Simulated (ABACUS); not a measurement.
**Na: band-structure run (part 1 of 2)**

- system: Na (Im-3m, 1 atom in the cell)
- method: Kohn-Sham DFT of a periodic cell, M06-L, SG15 ONCV 1.2 PBE, no spin polarisation (ABACUS 3.10.1)

The structure derives from an entry of the Crystallography Open Database. The run did not end well.

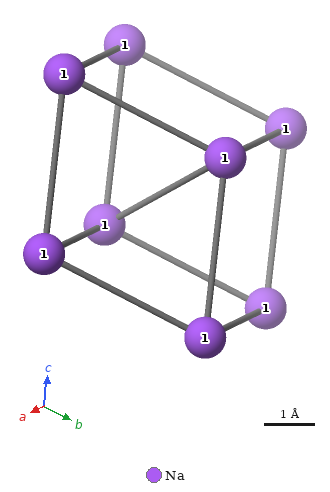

Fig. 1: The structure (ball-and-stick view of the cell of the calculation, seen slightly off an axis; atoms are numbered from 1 in the order of the input).

The input:
```python
"""ABACUS run from a structure file: ASE reads it, the script writes STRU, KPT and INPUT."""
import re
import subprocess
from ase.io import read
from ase.units import Bohr

atoms = read("Na.cif")
atoms = atoms[(-atoms.numbers).argsort(kind="stable")]  # ABACUS lists atoms element by element
pseudo = {'Na': 'Na_ONCV_PBE-1.2.upf'}
orbital = {}
magmoms = None
kmesh = [6, 6, 6]
params = {
    'suffix': 'Na',
    'calculation': 'scf',
    'basis_type': 'pw',
    'pseudo_dir': './',
    'symmetry': 1,
    'dft_functional': 'MGGA_X_M06_L+MGGA_C_M06_L',
    'ecutwfc': 103,
    'pseudo_rcut': 10,
    'nspin': 1,
    'nbands': 15,
    'ks_solver': 'dav',
    'smearing_method': 'fd',
    'smearing_sigma': 0.00367493,
    'scf_thr': 1e-08,
    'scf_nmax': 100,
    'mixing_type': 'broyden',
    'mixing_beta': 0.7,
    'cal_force': 1,
    'cal_stress': 1,
    'mixing_tau': 1,
    'out_chg': 1,
    'kpar': 4,
}

symbols = atoms.get_chemical_symbols()
elements = list(dict.fromkeys(symbols))
lines = ["ATOMIC_SPECIES"] + [f"{e} {atoms.get_masses()[symbols.index(e)]:.4f} {pseudo[e]}" for e in elements]
if orbital:
    lines += ["", "NUMERICAL_ORBITAL"] + [orbital[e] for e in elements]
lines += ["", "LATTICE_CONSTANT", f"{1 / Bohr:.10f}", "", "LATTICE_VECTORS"]
lines += [" ".join(f"{x:.10f}" for x in v) for v in atoms.cell]
lines += ["", "ATOMIC_POSITIONS", "Direct"]
for e in elements:
    lines += ["", e, "0.0", str(symbols.count(e))]
    for i, p in enumerate(atoms.get_scaled_positions(wrap=False)):
        if symbols[i] == e:
            mag = "" if magmoms is None else " mag " + " ".join(str(x) for x in (magmoms[i] if isinstance(magmoms[i], list) else [magmoms[i]]))
            lines.append(" ".join(f"{x:.10f}" for x in p) + " 1 1 1" + mag)
open("STRU", "w").write("\n".join(lines) + "\n")
open("KPT", "w").write("K_POINTS\n0\nGamma\n%d %d %d 0 0 0\n" % tuple(kmesh))
open("INPUT", "w").write("INPUT_PARAMETERS\n" + "".join(f"{k:<20s}{v}\n" for k, v in params.items()))

done = subprocess.run(['mpirun', '-np', '4', 'abacus'])
if done.returncode:
    raise SystemExit(done.returncode)
log = open("OUT.Na/running_scf.log").read()
print("final energy (eV):", re.findall(r"FINAL_ETOT_IS (\S+)", log))
```

File Na.cif:
```
data_Na
_cell_length_a 3.70832078
_cell_length_b 3.70832078
_cell_length_c 3.70832078
_cell_angle_alpha 109.47122063
_cell_angle_beta 109.47122063
_cell_angle_gamma 109.47122063
_space_group_name_H-M_alt 'P1'
_space_group_name_Hall 'P 1'
_space_group_IT_number 1
loop_
_space_group_symop_operation_xyz
'x,y,z'
loop_
_atom_site_label
_atom_site_type_symbol
_atom_site_symmetry_multiplicity
_atom_site_Wyckoff_symbol
_atom_site_fract_x
_atom_site_fract_y
_atom_site_fract_z
_atom_site_occupancy
Na1 Na 1 a 0.0000000000 0.0000000000 0.0000000000 1
```

File INPUT:
```
INPUT_PARAMETERS
suffix              Na
calculation         scf
basis_type          pw
pseudo_dir          ./
symmetry            1
dft_functional      MGGA_X_M06_L+MGGA_C_M06_L
ecutwfc             103
pseudo_rcut         10
nspin               1
nbands              15
ks_solver           dav
smearing_method     fd
smearing_sigma      0.00367493
scf_thr             1e-08
scf_nmax            100
mixing_type         broyden
mixing_beta         0.7
cal_force           1
cal_stress          1
mixing_tau          1
out_chg             1
kpar                4
```

File STRU:
```
ATOMIC_SPECIES
Na 22.9898 Na_ONCV_PBE-1.2.upf

LATTICE_CONSTANT
1.8897261258

LATTICE_VECTORS
3.7083207800 0.0000000000 0.0000000000
-1.2361069264 3.4962383606 0.0000000000
-1.2361069264 -1.7481191797 3.0278312383

ATOMIC_POSITIONS
Direct

Na
0.0
1
0.0000000000 0.0000000000 0.0000000000 1 1 1
```

File KPT:
```
K_POINTS
0
Gamma
6 6 6 0 0 0
```

Launched with:
```bash
OMP_NUM_THREADS=1 python run_abacus.py > log
```

Output:
```
ABACUS v3.10.1

               Atomic-orbital Based Ab-initio Computation at UStc

 ------------------------------------------------------------------------------------

 READING GENERAL INFORMATION
                           global_out_dir = OUT.Na/
                           global_in_card = INPUT
                               pseudo_dir = ./
                              orbital_dir =
                                    DSIZE = 4
                                    GSIZE = 1

 READING UNITCELL INFORMATION
                                    ntype = 1
                  lattice constant (Bohr) = 1.88973
              lattice constant (Angstrom) = 1

 READING ATOM TYPE 1
                               atom label = Na
                      L=0, number of zeta = 1
                      L=1, number of zeta = 1
                      L=2, number of zeta = 1
             number of atom for this type = 1

                        TOTAL ATOM NUMBER = 1
DIRECT COORDINATES
    atom                   x                   y                   z     mag                  vx                  vy                  vz
taud_Na1            0.0000000000        0.0000000000        0.0000000000  0.0000        0.0000000000        0.0000000000        0.0000000000

                          Volume (Bohr^3) = 264.915
                             Volume (A^3) = 39.2563

 Lattice vectors: (Cartesian coordinate: in unit of a_0)
             +3.70832                  +0                  +0
             -1.23611            +3.49624                  +0
             -1.23611            -1.74812            +3.02783
 Reciprocal vectors: (Cartesian coordinate: in unit of 2 pi/a_0)
            +0.269664          +0.0953406           +0.165135
                   -0           +0.286022           +0.165135
                   +0                  -0           +0.330269
 The esolver type has been set to : ksdft_pw

                PAO radial cut off (Bohr) = 10

 Read in pseudopotential file is Na_ONCV_PBE-1.2.upf
                     pseudopotential type = NC
          exchange-correlation functional = PBE
                 nonlocal core correction = 0
                        valence electrons = 9
                                     lmax = 1
                           number of zeta = 0
                     number of projectors = 4
                           L of projector = 0
                           L of projector = 0
                           L of projector = 1
                           L of projector = 1
 XC functional updated to : MGGA_X_M06_L+MGGA_C_M06_L
          exchange-correlation functional = MGGA_X_M06_L+MGGA_C_M06_L
     initial pseudo atomic orbital number = 0

 SETUP THE ELECTRONS NUMBER
            electron number of element Na = 9
      total electron number of element Na = 9
            AUTOSET number of electrons:  = 9
                           occupied bands = 5
                                   NBANDS = 15
                                   NLOCAL = 9

%%%%%%%%%%%%%%%%%%%%%%%%%%%%%%%%%%%%%%%%%%%%%%%%%%%%%%%%%%%%%%%%%%%%%%%%%%%%%%%%%%%%%%%%%%%%%%%%%%%%%%%%%%
 Warning: the number of valence electrons in pseudopotential > 1 for Na: [Ne] 3s1
 Pseudopotentials with additional electrons can yield (more) accurate outcomes, but may be less efficient.
 If you're confident that your chosen pseudopotential is appropriate, you can safely ignore this warning.
%%%%%%%%%%%%%%%%%%%%%%%%%%%%%%%%%%%%%%%%%%%%%%%%%%%%%%%%%%%%%%%%%%%%%%%%%%%%%%%%%%%%%%%%%%%%%%%%%%%%%%%%%%

 SETUP THE PLANE WAVE BASIS
 energy cutoff for charge/potential (unit:Ry) = 412
            fft grid for charge/potential = [ 45, 45, 45 ]
                        fft grid division = [ 1, 1, 1 ]
        big fft grid for charge/potential = [ 45, 45, 45 ]
                                     nbxx = 91125
                                     nrxx = 91125

 SETUP PLANE WAVES FOR CHARGE/POTENTIAL
                    number of plane waves = 37359
                         number of sticks = 1511

 PARALLEL PW FOR CHARGE/POTENTIAL
     PROC   COLUMNS(POT)             PW
        1           1511          37359
 --------------- sum -------------------
        1           1511          37359
                            number of |g| = 437
                                  max |g| = 37.1956
                                  min |g| = 0

----------- Double Check Mixing Parameters Begin ------------
mixing_type: broyden
mixing_beta: 0.7
mixing_gg0: 1
mixing_gg0_min: 0.1
mixing_ndim: 8
----------- Double Check Mixing Parameters End ------------

 LATTICE VECTORS: (CARTESIAN COORDINATE: IN UNIT OF A0)
             +3.70832                  +0                  +0
             -1.23611            +3.49624                  +0
             -1.23611            -1.74812            +3.02783
                       right hand lattice = 1
                                   NORM_A = 3.70832
                                   NORM_B = 3.70832
                                   NORM_C = 3.70832
                           ALPHA (DEGREE) = 109.471
                           BETA  (DEGREE) = 109.471
                           GAMMA (DEGREE) = 109.471

 The lattice vectors have been changed (STRU_SIMPLE.cif)

(for optimal symmetric configuration:)
                             BRAVAIS TYPE = 2
                     BRAVAIS LATTICE NAME = 02. Cubic I (body-centered)
                                    ibrav = 2
                                    IBRAV = 2
                                  BRAVAIS = BODY CENTERED CUBIC
                       LATTICE CONSTANT A = 4.282
Original cell was already a primitive cell.
                        ROTATION MATRICES = 48
              PURE POINT GROUP OPERATIONS = 48
                   SPACE GROUP OPERATIONS = 48
                              POINT GROUP = O_h
               POINT GROUP IN SPACE GROUP = O_h

 SETUP K-POINTS
                                    nspin = 1
                   Input type of k points = Monkhorst-Pack(Gamma)
                                   nkstot = 216
                       right hand lattice = 1
(for reciprocal lattice: )
                             BRAVAIS TYPE = 3
                     BRAVAIS LATTICE NAME = 03. Cubic F (face-centered)
                                    ibrav = 3
                       right hand lattice = 1
(for k-lattice: )
                             BRAVAIS TYPE = 3
                     BRAVAIS LATTICE NAME = 03. Cubic F (face-centered)
                                    ibrav = 3
                       right hand lattice = 1
                        ROTATION MATRICES = 48
                               nkstot_ibz = 16
K-POINTS REDUCTION ACCORDING TO SYMMETRY
     IBZ    DIRECT_X    DIRECT_Y    DIRECT_Z  WEIGHT  ibz2bz
       1  0.00000000  0.00000000  0.00000000  0.0046       0
       2 -0.16666667  0.16666667  0.00000000  0.0556       1
       3 -0.33333333  0.33333333  0.00000000  0.0556       2
       4  0.50000000  0.50000000  0.00000000  0.0278       3
       5 -0.33333333  0.16666667  0.16666667  0.1111       7
       6  0.50000000  0.33333333  0.16666667  0.2222       8
       7  0.33333333  0.33333333  0.33333333  0.0370      14
       8  0.50000000  0.16666667  0.16666667  0.0370      43
       9  0.33333333  0.33333333  0.16666667  0.0556      44
      10 -0.16666667  0.16666667  0.16666667  0.0278      47
      11 -0.33333333  0.16666667  0.33333333  0.1111      52
      12  0.50000000  0.50000000  0.16666667  0.0556      57
      13  0.50000000  0.33333333  0.33333333  0.1111      58
      14 -0.33333333  0.33333333  0.33333333  0.0278      88
      15  0.50000000  0.50000000  0.33333333  0.0556      93
      16  0.50000000  0.50000000  0.50000000  0.0046     129

                               nkstot now = 16
[... K-POINTS DIRECT COORDINATES: 16 rows ...]

           k-point number in this process = 4
       minimum distributed K point number = 4
[... stars of the k points ...]

[... K-POINTS CARTESIAN COORDINATES: 4 rows ...]

[... K-POINTS DIRECT COORDINATES: 4 rows ...]

 SETUP PLANE WAVES FOR WAVE FUNCTIONS
     energy cutoff for wavefunc (unit:Ry) = 103
              fft grid for wave functions = [ 45, 45, 45 ]
                    number of plane waves = 6099
                         number of sticks = 459

 PARALLEL PW FOR WAVE FUNCTIONS
     PROC   COLUMNS(POT)             PW
        1            459           6099
 --------------- sum -------------------
        1            459           6099

 SETUP NONLOCAL PSEUDOPOTENTIALS IN PLANE WAVE BASIS
 Na non-local projectors:
 projector 1 L=0
 projector 2 L=0
 projector 3 L=1
 projector 4 L=1
      TOTAL NUMBER OF NONLOCAL PROJECTORS = 8

 Init Non-Local PseudoPotential table :
 Init Non-Local-Pseudopotential done.

                                     npwx = 4729

 -------------------------------------------
 SELF-CONSISTENT
 -------------------------------------------
                                 init_chg = atomic

 PW ALGORITHM --------------- ION=   1  ELEC=   1--------------------------------
 Notice: Threshold on eigenvalues was too large.
 hsover_error=0.09 > DRHO=0.0385061
 Origin diag ethr = 0.01
 New diag ethr = 0.000427846

 Density error is 0.0384395496405
                          Error Threshold = 0.000427845764738
----------------------------------------------------------
     Energy           Rydberg                 eV
----------------------------------------------------------
 E_KohnSham     -85.3057562632       -1160.6443573789
 E_Harris       -86.6228674906       -1178.5645749717
 E_Fermi        0.1439908449         1.9590959507
----------------------------------------------------------

 PW ALGORITHM --------------- ION=   1  ELEC=   2--------------------------------

 Density error is 0.00371108352216
                          Error Threshold = 0.000427106107117
----------------------------------------------------------
     Energy           Rydberg                 eV
----------------------------------------------------------
 E_KohnSham     -85.3168905222       -1160.7958467436
 E_Harris       -85.0966942385       -1157.7999226075
 E_Fermi        0.1087507868         1.4796303630
----------------------------------------------------------

 PW ALGORITHM --------------- ION=   1  ELEC=   3--------------------------------

 Density error is 0.000638120122406
                          Error Threshold = 4.12342613573e-05
----------------------------------------------------------
     Energy           Rydberg                 eV
----------------------------------------------------------
 E_KohnSham     -85.3212225094       -1160.8547864531
 E_Harris       -85.2997236727       -1160.5622797743
 E_Fermi        0.1123672654         1.5288350786
----------------------------------------------------------

 PW ALGORITHM --------------- ION=   1  ELEC=   4--------------------------------

 Density error is 0.000300937383544
                          Error Threshold = 7.09022358229e-06
```
